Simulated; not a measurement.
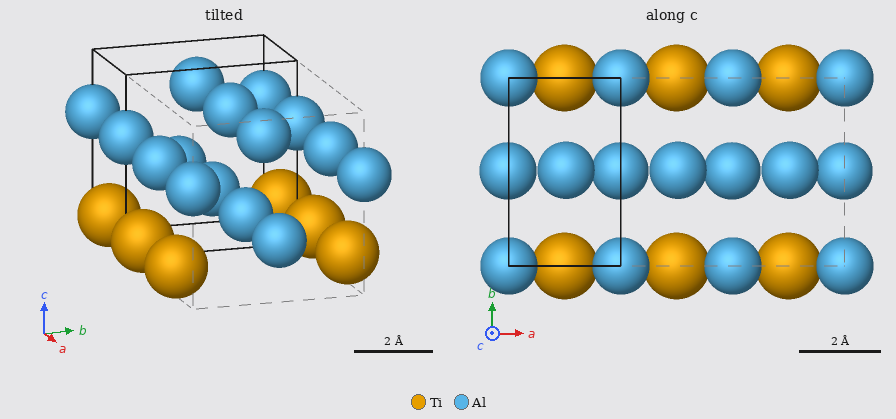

View slightly off an axis and along the c axis, drawn as a spheres-only model. A block of 3×1×1 cells is shown, with one unit cell in solid outline.

TiAl$_{3}$, a = 2.78 Å, b = 4.67 Å, c = 4.90 Å, α = 90.00°, β = 90.00°, γ = 90.00°.

Results below were computed with DFT r2SCAN, scalar-relativistic, plane waves, PAW; the settings were an energy cutoff of 500 eV, Brillouin-zone sampling on a 12×8×8 mesh, Gaussian smearing of 0.15 eV, no spin polarisation.

Classify it as metallic or gapped, with the value.

Answer. A metal: bands cross the Fermi level.

State the hydrostatic pressure.

Answer. The computed pressure is 0.1 GPa, close to zero.

Starting structure: a structure listed in the Materials Project. The cell was then strained or its atoms displaced on purpose. An electronic-structure calculation with the program was run on it.

Time and hardware: the r2SCAN single point behind this (4 atoms in its input) needed 37 s of wall time on 2 threads of Arm Neoverse V2, with a peak memory of 0.85 GiB. The host was shared with other jobs. The program was a development build.
